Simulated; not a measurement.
```
Al Ni
1.0
     2.79028    0.00000    0.00000
     0.00000    2.79028    0.00000
     0.00000    0.00000    2.79028
Al Ni
1 1
Direct
  0.00000 0.00000 0.97344
  0.50000 0.50000 0.51221
```

Space group P4mm; changed on purpose from its base cell (mode 6 frozen in at -0.076 Å, equal normal strain along x, y and z -0.0250); not relaxed (largest force 0.9 eV/Å); computed pressure about 17 GPa in this cell; computed without spin polarisation; PAW files of the earlier set (soft_1).

All numbers below come from DFT PBEsol, scalar-relativistic, plane waves, PAW.

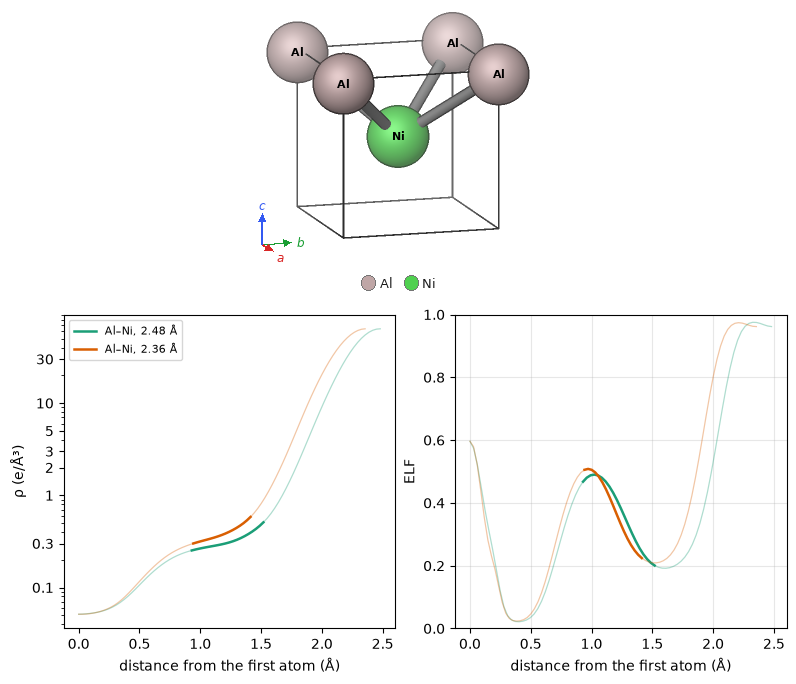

AlNi. Valence charge density (pseudo) and ELF along straight lines between neighbouring atoms. Thin, pale parts lie inside the atomic spheres. The structure is drawn too.

Core electrons are frozen (PAW), and the valence fields are smoothed inside the atomic spheres.

What can be read from the curves?

Answer. Al–Ni (2.48 Å): ρ at the midpoint is about 0.31 e/Å³; the ELF is about 0.40 at the midpoint.
Al–Ni (2.36 Å): ρ at the midpoint is about 0.37 e/Å³; the ELF is about 0.40 at the midpoint.

Cost: the PBEsol single point behind this (2 atoms in its input) took 22 s on 2 threads of Arm Neoverse N1, with a peak memory of 0.47 GiB. The command was `dft run input.yaml --threads 2 --pin off --max-ram 4096MiB --backend cpu --events-out ev --progress --plain --runs-dir out`. The host was shared, so the time is rough. The program was a development build.
